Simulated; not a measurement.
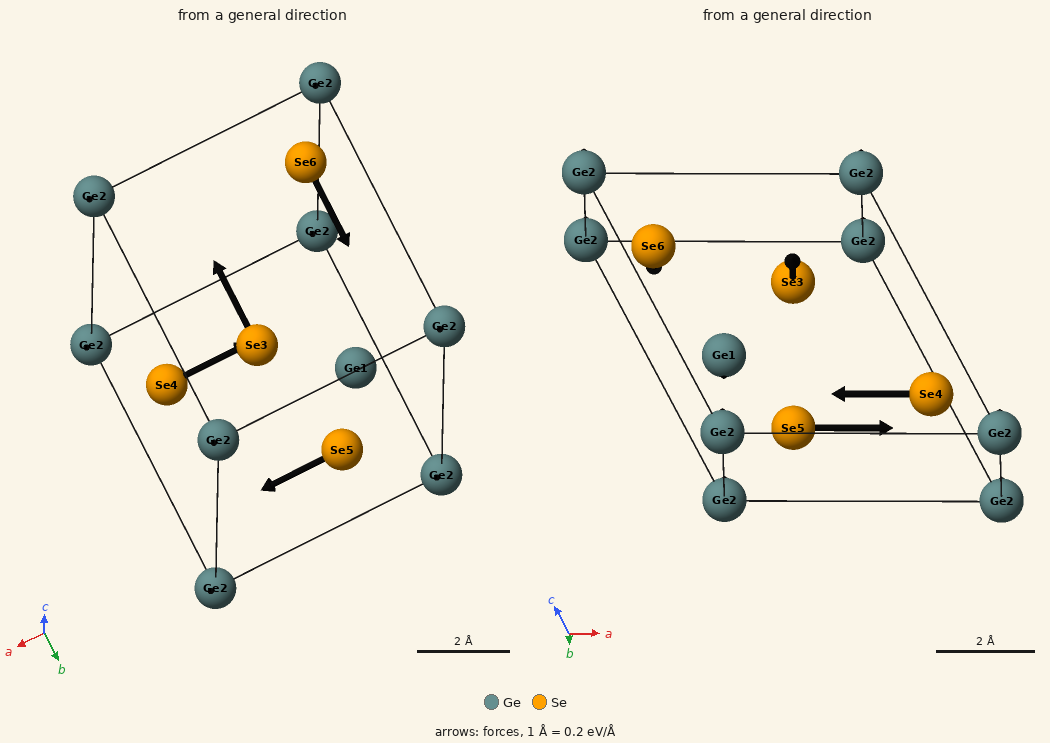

The figure gives a spheres-only picture of the atoms, viewed from two general directions. The outline marks the cell (the run's own, in a reduced setting). The arrows are the computed forces on the atoms.

System: GeSe2. Run with DFT, PBE, plane waves, PAW and these settings: wavefunction cutoff 420 eV, k-points about 0.25 Å⁻¹ apart, Fermi-Dirac smearing of 0.02 eV, no spin polarisation.

Are the atoms in equilibrium?

No. The atoms still feel forces of up to about 0.33 eV/Å, far above a usual threshold of 0.01 to 0.03 eV/Å.

Find the atom with the largest force.

All Se atoms, about 0.33 eV/Å.

Origin of the cell: a structure listed in the Materials Project. The cell was then strained or its atoms displaced on purpose. It went into a calculation with the program.

Timing: the PBE single point behind this (6 atoms in its input) took 20 s on 4 threads of Intel Xeon at 2.5 GHz (Skylake/Cascade Lake), with a peak memory of 0.68 GiB. The host was shared, so the time is rough. The program was a development build.
